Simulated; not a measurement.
**SnO2: density, localisation and related maps**

Input file:

```
crystal:
  lattice:
    - [3.2514691359, 1.8772365809, 4.4537473212]
    - [-3.2514691359, 1.8772365809, 4.4537473212]
    - [0.0, -3.7544731617, 4.4537473212]
  atoms:
    - { symbol: Sn, position: [0.861181, 0.861181, 0.861181] }
    - { symbol: Sn, position: [0.365956, 0.365956, 0.866079] }
    - { symbol: Sn, position: [0.365956, 0.866079, 0.365956] }
    - { symbol: Sn, position: [0.866079, 0.365956, 0.365956] }
    - { symbol: O, position: [0.125994, 0.621031, 0.621031] }
    - { symbol: O, position: [0.621031, 0.125994, 0.621031] }
    - { symbol: O, position: [0.621031, 0.621031, 0.125994] }
    - { symbol: O, position: [0.608051, 0.608051, 0.608051] }
    - { symbol: O, position: [0.124863, 0.124863, 0.124863] }
    - { symbol: O, position: [0.104115, 0.104115, 0.609074] }
    - { symbol: O, position: [0.104115, 0.609074, 0.104115] }
    - { symbol: O, position: [0.609074, 0.104115, 0.104115] }
basis:
  ecutwfc: 420
kpoints:
  mp_grid: { grid: [6, 6, 6] }
hamiltonian:
  xc: pbesol
  pseudopotentials: { kind: paw }
  dispersion: d3bj
scf:
  occupations: { method: gaussian, width: 0.02 }
output:
  forces: true
  stress: true
  eigenvalues: true
  write_density: true
  write_potential: true
  elf: true
  volumetric_format: npy
relax:
  adjacent_minimum: "off"
  f_tol: 0.005
  max_steps: 80
  cell: { stress_tol: 0.05 }
```

Launched as:

```sh
dft run input.yaml --threads 4 --pin off --max-ram 8192MiB --backend cpu --events-out ev --progress --plain --runs-dir out
```

The fields are those of the relaxed geometry.

Space group R-3m; a cell that goes back to a database of computed crystals (as listed there, or changed since), not necessarily the ambient phase.

Theory: DFT PBEsol+D3(BJ), scalar-relativistic, plane waves, PAW.

The density is the valence pseudo-density of a PAW calculation; it isn't the true density close to the nuclei.

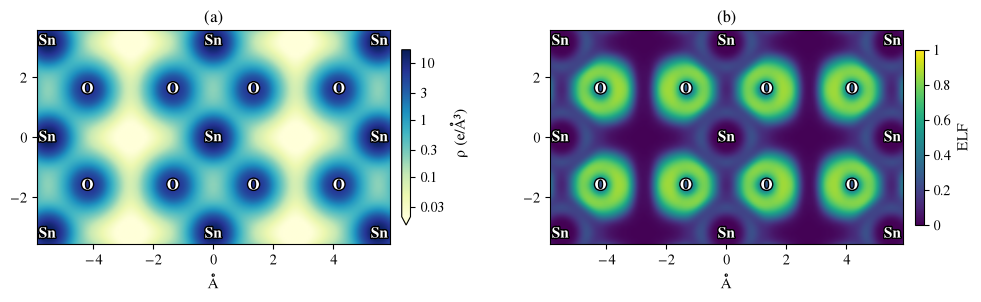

Figure 1. (a) valence pseudo-density; (b) ELF on the (110) plane of the calculation cell.

Describe what can be read from this map.

Answer. The section cuts through Sn and O sites. Sn–O (2.10 Å): ρ at the midpoint is about 0.64 e/Å³; the ELF peaks at about 0.80 in the valence shell of O, 0.6 Å from its nucleus, and is about 0.25 at the midpoint (no shared electron pair shows on this line). Between the atoms the lowest density in this plane is 0.01 e/Å³.

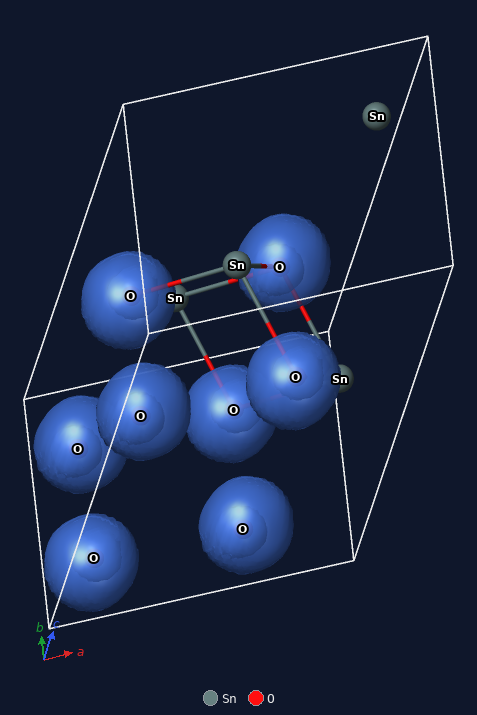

Figure 2. Isosurface of the ELF at 0.75 (blue), seen at an oblique angle. Only the valence region is drawn (cores and ρ < 0.01 e/Å³ removed). Sticks mark near contacts.

Describe the localisation domains.

Answer. The surface consists of eight regions wrapped around O (the valence shell of each), counted in one cell of 12 atoms. Any copies at cell faces, edges or corners count once.

Does the calculation make it a metal, or give it a gap?

Answer. It is gapped, with a Kohn–Sham gap of 1.5 eV on the k-point mesh, an upper bound to the gap of this method.

Run time: the PBEsol+D3(BJ) cell relaxation behind this (12 atoms in its input) needed 4.3 min on 4 threads of Arm Neoverse N1, with a peak memory of 0.66 GiB. The host was shared with other jobs. The program was a development build.
